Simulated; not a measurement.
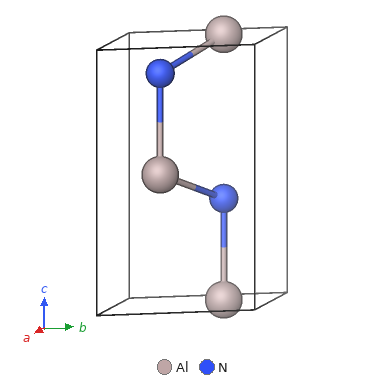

System: AlN, space group P6_3mc (No. 186). The picture shows the conventional cell.

Structure:
```
Al N
1.0
     3.11552    0.00000    0.00000
    -1.55776    2.69812    0.00000
     0.00000    0.00000    4.98964
Al N
2 2
Direct
  0.33333 0.66667 0.00159
  0.66667 0.33333 0.50159
  0.33333 0.66667 0.38341
  0.66667 0.33333 0.88341
```

Calculation: infrared-active and silent optical phonons at the zone centre of an insulator with atoms at rest in the given cell, intensity summed over the level, zero macroscopic field, imaginary frequencies are negative; PAW. Level: PBE, no spin polarisation.

- wave cutoff: 420 eV
- k mesh: 12×12×6
- occupations: fixed
- pressure: 3 GPa

Describe the result: the infrared spectrum of the zone-centre phonons.

The strongest infrared line is at 662.3 cm⁻¹, followed by 606.1 (57 % of it).

```
frequency (cm⁻¹)  degeneracy  infrared ((D/Å)²/amu)
           236.5           2                      0
           543.2           1                      0
           606.1           1                   36.1
           651.0           2                      0
           662.3           2                   63.9
           716.4           1                      0
```

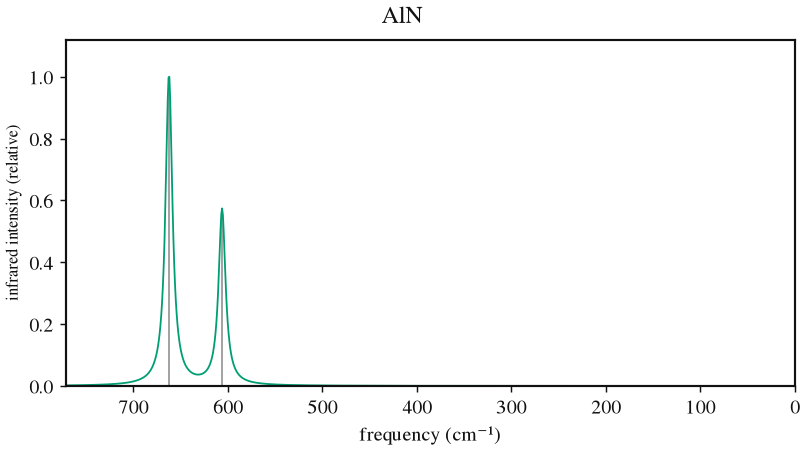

Lines are broadened by Lorentzians of 8.8 cm⁻¹ full width; the spectrum is scaled to its strongest line. These are zero-field (TO) frequencies; inactive modes don't show.

The PBE phonon run behind this took 2.3 min on one thread of Intel Xeon Platinum 8259CL (Skylake/Cascade Lake), with a peak memory of 0.81 GiB. The command was `dft run input.yaml --threads 1 --pin off --max-ram 3072MiB --backend cpu --events-out ev --progress --plain --runs-dir out`. The host was shared, so the time is rough. The program was a development build.
